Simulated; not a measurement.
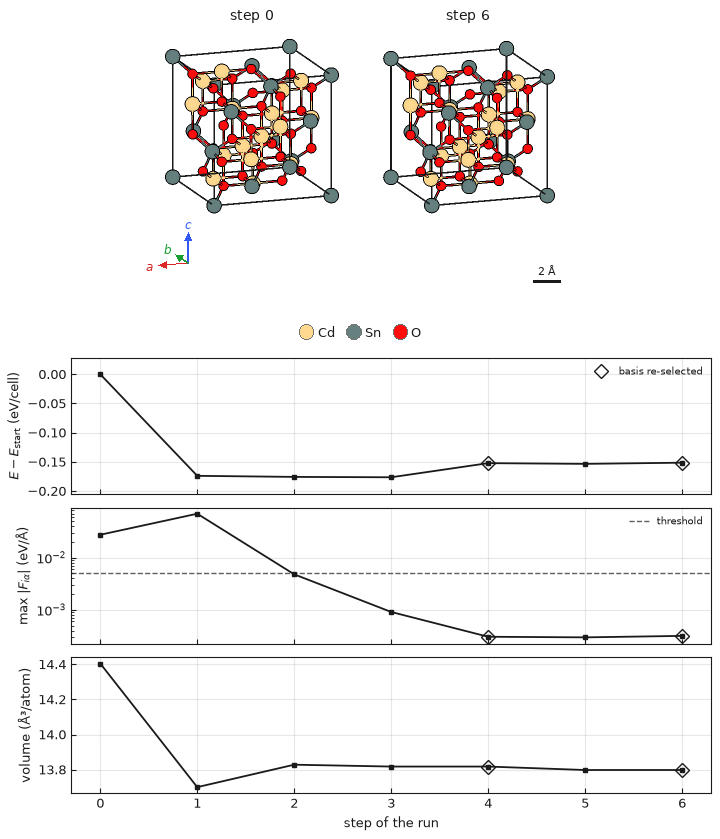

First and last geometry of a relaxation of a crystal of Cd2SnO4 (built on the database structure type), with the history of the run. Style: ball-and-stick. Shown: the conventional cell (4 times the calculation's cell), from a free direction. Lengths and directions refer to the drawn axes.

Level of theory: DFT, PBEsol, plane waves, PAW.

Input
```yaml
crystal:
  lattice:
    - [0.0, 4.6544281116, 4.6544281116]
    - [4.6544281116, 0.0, 4.6544281116]
    - [4.6544281116, 4.6544281116, 0.0]
  atoms:
    - { symbol: Cd, position: [0.125, 0.625, 0.625] }
    - { symbol: Cd, position: [0.625, 0.125, 0.625] }
    - { symbol: Cd, position: [0.625, 0.625, 0.125] }
    - { symbol: Cd, position: [0.625, 0.625, 0.625] }
    - { symbol: Sn, position: [0.0, 0.0, 0.0] }
    - { symbol: Sn, position: [0.25, 0.25, 0.25] }
    - { symbol: O, position: [0.3730231733, 0.8756589422, 0.8756589422] }
    - { symbol: O, position: [0.8756589422, 0.3730231733, 0.8756589422] }
    - { symbol: O, position: [0.8756589422, 0.8756589422, 0.3730231733] }
    - { symbol: O, position: [0.8756589422, 0.8756589422, 0.8756589422] }
    - { symbol: O, position: [0.8769768267, 0.3743410578, 0.3743410578] }
    - { symbol: O, position: [0.3743410578, 0.8769768267, 0.3743410578] }
    - { symbol: O, position: [0.3743410578, 0.3743410578, 0.8769768267] }
    - { symbol: O, position: [0.3743410578, 0.3743410578, 0.3743410578] }
kpoints:
  mp_grid: { grid: [4, 4, 4] }
hamiltonian:
  xc: pbesol
scf:
  occupations: { method: fermi_dirac, width: 0.02 }
relax:
  f_tol: 0.005
  cell: {}
```

**Read the history and describe the run.**

It converged. The largest moves relative to the cell, 0.009 Å, are those of 8 atoms (O7, O8, O9, O10 and others). O7 goes along [−1 1 1]. Cd and Sn stay in place. The drawn cell changes as follows: a = b = c 9.309 → 9.176 Å (−1.4 %); the volume changes by −4.2 %. Among the contacts that change: Cd1–O10 2.333 → 2.295 Å, Sn5–O10 2.005 → 1.985 Å. The space group stays Fd-3m (No. 227). Over 4 accepted moves (6 points after the start) the energy falls by 0.151 eV per cell of the calculation. Largest force component: 0.027 eV/Å at the start, 0.00032 eV/Å at the end. Pressure: −5.40 GPa at the start and 0.00 GPa at the end. At 2 points the geometry stayed and the basis and grid were re-selected for the new cell (energy shift of 24.2 meV per cell of the calculation at most each time). The run took 8.1 s on 1 × NVIDIA H100 80GB HBM3 with 2 threads of AMD EPYC 7R13 Processor (Zen 3), with other jobs on the host, peak memory 1.2 GiB.
